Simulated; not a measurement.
System: GaFe₃, space group Pm-3m (No. 221).

Starting cell:
```xyz
4
Lattice="3.7010 0.0000 0.0000 0.0000 3.7010 0.0000 0.0000 0.0000 3.7010" Properties=species:S:1:pos:R:3 pbc="T T T"
Ga    0.0000    0.0000    0.0000
Fe    0.0000    1.8505    1.8505
Fe    1.8505    0.0000    1.8505
Fe    1.8505    1.8505    0.0000
```

Input of one of the runs behind the figure:
```
crystal:
  lattice:
    - [3.701, 0.0, 0.0]
    - [0.0, 3.701, 0.0]
    - [0.0, 0.0, 3.701]
  atoms:
    - { symbol: Ga, position: [0.0, 0.0, 0.0] }
    - { symbol: Fe, position: [0.0, 0.5, 0.5], spin: 4.0 }
    - { symbol: Fe, position: [0.5, 0.0, 0.5], spin: 4.0 }
    - { symbol: Fe, position: [0.5, 0.5, 0.0], spin: 4.0 }
basis:
  ecutwfc: 420
kpoints:
  mp_grid: { grid: [12, 12, 12] }
hamiltonian:
  xc: pbe
scf:
  occupations: { method: gaussian, width: 0.1 }
  lower_state_search: "off"
output:
  forces: true
  stress: true
  eigenvalues: true
  populations: true
magnetization:
  spin_polarized: true
relax:
  adjacent_minimum: "off"
  f_tol: 0.01
  max_steps: 60
  cell: { stress_tol: 0.05 }
```

Run as:
```bash
dft run input.yaml --threads 1 --pin off --max-ram 2560MiB --backend cpu --events-out ev --progress --plain --runs-dir out
```

How it was computed, with an electronic-structure code: several magnetic starts of one crystal ranked with cell and atoms relaxed in each order, signs over the magnetic atoms (u up, d down); plane-wave DFT of a periodic cell. Level: PBE.

| setting | value |
| --- | --- |
| cell charge | 0 e |
| exact exchange fraction | 0 |
| potentials | PAW default |
| wave cutoff | 420 eV |
| k mesh | 12x12x12 |
| occupation rule | Gaussian |
| occupation width | 0.1 eV |

Predict the energy above the lowest of each magnetic start. The cases: non-magnetic; ferromagnetic.

Among these starts the lowest is ferromagnetic; non-magnetic is 367 meV/atom higher.

```tsv
magnetic start	energy above the lowest (meV/atom)	largest site moment (μB)	final order
non-magnetic	367	0.000	non-magnetic
ferromagnetic	0	2.397	ferromagnetic
```

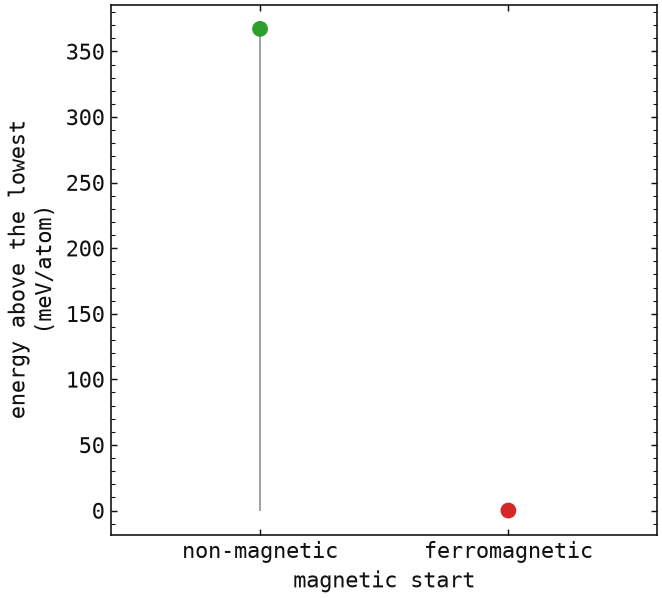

Timing: of two timed runs behind this (PBE cell relaxation; inputs of 4 atoms), the shorter needed 50 s of wall time and the longer 2 min, on one thread of Arm Neoverse V1. The hosts were shared, so the times are rough. The program was a development build.
